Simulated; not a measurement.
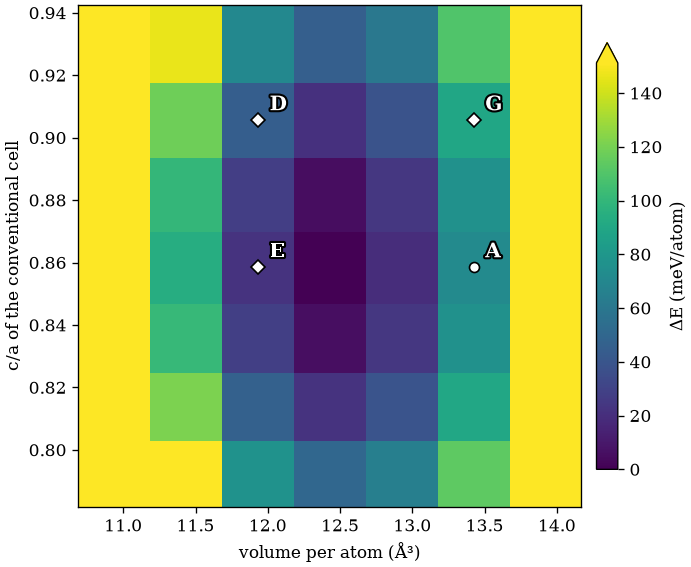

BW₂ (I4/mcm, No. 140; 6 atoms in the cell). The energy is mapped over volume and the cell's shape. The first coordinate is: volume per atom; the second: c/a of the conventional cell. Nothing is relaxed (fractional coordinates fixed). The grid has 7 × 7 points. Points are written as (first, second). Energies are in meV/atom, from the lowest grid point. The calculation used DFT PBE, scalar-relativistic, plane waves, PAW. Settings: cutoff 520 eV, k-mesh 12×12×12, gaussian smearing 0.15 eV, no spin polarisation.

The picture shows one coloured cell a grid point, one colour for all values above the top of the scale, lettered points.

**Is A the lowest point of the computed grid?**

No. A lies 72 meV/atom above the lowest grid point, which is at (12.43 Å³, 0.858).

**Rank the lettered points by energy, lowest first.**

E (22 meV/atom), D (44 meV/atom), A (72 meV/atom), G (89 meV/atom).

**What kind of point is each of A, D, G: minimum, saddle, maximum or slope?**

A: on a slope; D: on a slope; G: on a slope. (In these two coordinates alone; a stationary point may lie a little off the grid point.)

Run time: the run behind this (6 atoms in its input) needed 13 min (wall time) on 4 threads of Arm Neoverse N1. Command: `dft run input.yaml --threads 4 --pin off --max-ram 8192MiB --backend cpu --events-out ev --progress --plain --runs-dir out`. The host was shared with other jobs. The program was a development build.
